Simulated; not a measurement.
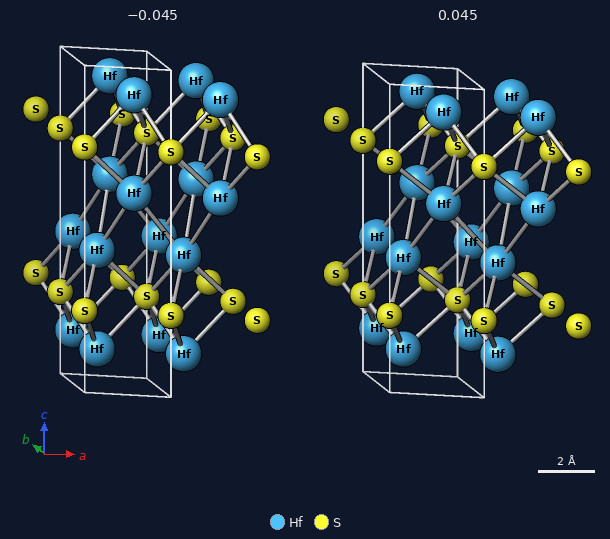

Solid Hf₂S (set up in P6_3/mmc), under biaxial strain in the a–b plane (c and atoms relaxed), with energies (extrapolated to zero smearing) counted from the relaxed crystal, which is the row at zero. The picture shows the first and the last member. The picture is a ball-and-stick view of the cell of the calculation, repeated 2 × 2 × 1 with one cell outlined, seen slightly off an axis.

Computed with an electronic-structure code: DFT PBE, scalar-relativistic, plane waves, PAW. Settings: plane-wave cutoff 420 eV; k-point mesh 12 × 12 × 4; occupations gaussian; smearing width 0.1 eV; no spin polarisation; force threshold 0.008 eV/Å.

```csv
strain,energy (meV/atom),a (Å),c (Å)
−0.045,58.52,3.236,12.181
−0.03,24.97,3.287,12.059
−0.015,?,?,?
0.0,0.00,3.388,11.805
0.015,5.70,3.439,11.686
0.03,22.84,3.490,11.579
0.045,50.62,3.541,11.479
```

### Fill in the missing row.

A parabola through three neighbouring rows (−0.045, −0.03, 0.0) gives, with Lagrange weights, (−0.3333)(58.52) + (1.0000)(24.97) + (0.3333)(0.00) = 5.47 meV/atom. The calculation gives 6.13 meV/atom (a = 3.337 Å, c = 11.933 Å). The estimate is 0.66 meV/atom too low. From the first member to the last: Hf–Hf 3.236 → 3.541 Å, Hf–Hf 3.669 → 3.406 Å, Hf–Hf 3.059 → 3.102 Å.

The whole series:

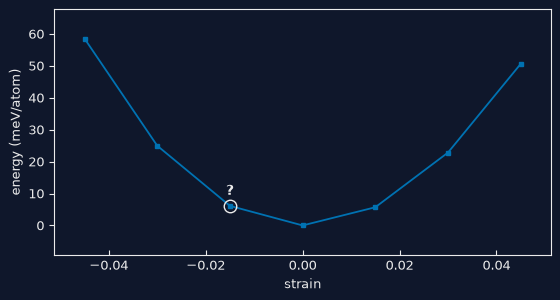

Wall-clock times with 6 atoms in the input, where recorded: PBE single point, 28 s; PBE cell relaxation (6 runs), 2.9 to 4.2 min each. They ran on one thread of AMD EPYC 7R43 (Zen 3). Launch command: `dft run input.yaml --threads 1 --pin off --max-ram 2560MiB --backend cpu --events-out ev --progress --plain --runs-dir out`. This isn't a like-for-like benchmark. The hosts were shared, so the times are rough. The program was a development build.
